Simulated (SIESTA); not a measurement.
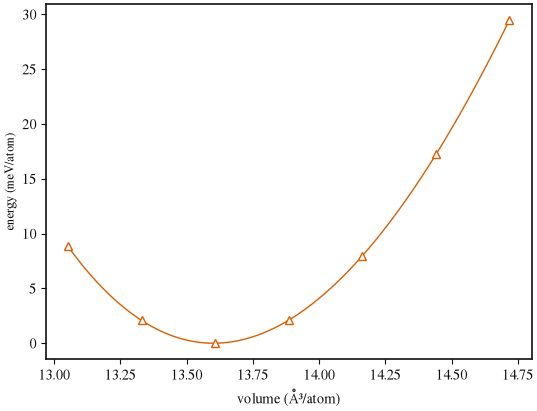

The picture above shows the energy against volume for CaO, space group Fm-3m (No. 225).

Structure:
```
Ca O
1.0
     0.00000    2.40356    2.40356
     2.40356    0.00000    2.40356
     2.40356    2.40356    0.00000
Ca O
1 1
Direct
  0.00000 0.00000 0.00000
  0.50000 0.50000 0.50000
```

Method: DFT in numerical atomic orbitals with pseudopotentials, no spin polarisation; energies at scaled volumes of the given cell, shape and fractions fixed, counted from the fit's minimum, third-order Birch-Murnaghan fit (SIESTA 5.4.2). Level: PBEsol.

| setting | value |
| --- | --- |
| k mesh | 10×10×10 |
| occupations | Fermi–Dirac |
| smearing width | 0.05 eV |
| potentials | PseudoDojo 0.4 standard, converted to PSML, two zetas on semicore shells |
| program settings | basis DZP, mesh cutoff 800 Ry |

From this curve and the settings, what does the calculation give for the pressure at the same points?

The pressure falls from 5.34 GPa at volume 13.05 Å³/atom to −7.91 GPa at 14.72 Å³/atom, and changes sign near 13.60 Å³/atom.

```csv
volume (Å³/atom),pressure (GPa)
13.05,5.34
13.33,2.53
13.61,-0.05
13.89,-2.32
14.16,-4.40
14.44,-6.26
14.72,-7.91
```

Caveats: mulliken charges mean little with such far-reaching orbitals.

Timing: the PBEsol equation of state behind this (2 atoms in its input) took 6.3 min of wall time on one thread of Arm Neoverse V1. The host was shared with other jobs.
